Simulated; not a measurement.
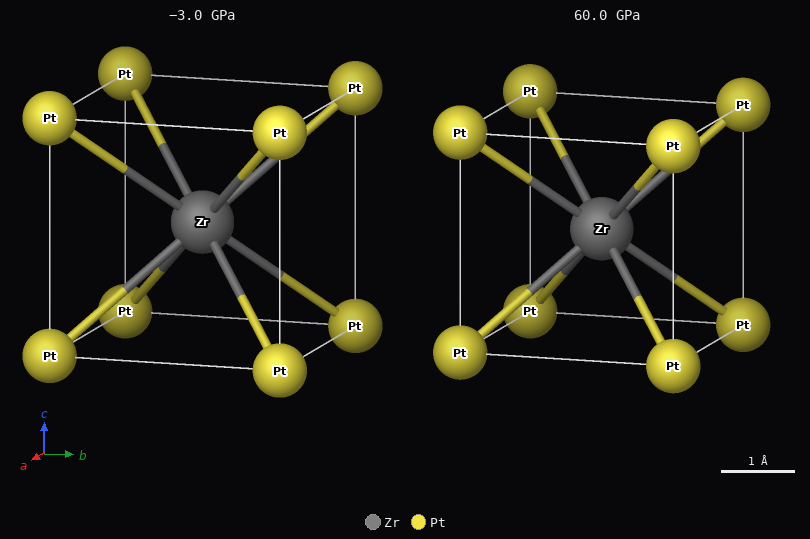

Solid ZrPt (set up in Pm-3m), relaxed (cell and atoms) at several target pressures. The picture shows the first and the last member. The picture is a ball-and-stick view of the cell of the calculation, seen slightly off an axis.

Computed with an electronic-structure code: DFT r2SCAN, scalar-relativistic, plane waves, PAW. (plane-wave cutoff 500 eV; k-point mesh 12 × 12 × 12 at −3.0 to 30.0, 14 × 14 × 14 at 60.0 GPa; occupations gaussian; smearing width 0.1 eV; no spin polarisation; cell and atoms relaxed; force threshold 0.008 eV/Å)

```tsv
pressure (GPa)	volume (Å³/atom)	a (Å)
−3.0	18.984	3.361
0.0	18.657	3.342
3.0	18.353	3.323
8.0	17.901	3.296
15.0	17.352	3.262
30.0	?	?
60.0	15.045	3.110
```

**Fill in the missing row.**

Murnaghan's form V = V₀(1 + B′P/B₀)^(−1/B′), with V₀ = 18.657 Å³ from the row at zero pressure, fits the other rows with B₀ = 179 GPa and B′ = 3.87 (largest miss 0.004 Å³). At 30.0 GPa it gives 18.657 × (1 + 3.87 × 30.0/179)^(−1/3.87) = 16.396 Å³ per atom. The calculation gives 16.402 Å³/atom (a = 3.201 Å). The estimate is 0.006 Å³/atom too low. From the first member to the last: Zr–Zr 3.361 → 3.110 Å, Pt–Zr 2.911 → 2.694 Å.

The whole series:

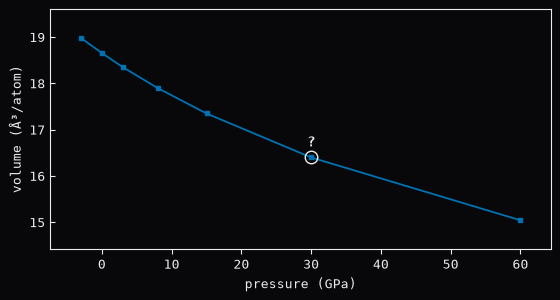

Run times: 7 of the runs behind this (inputs of 2 atoms) took 25 to 50 s of wall time each (median 34 s), on one thread (processor not recorded). For example: r2SCAN cell relaxation, 39 s. The program was a development build.
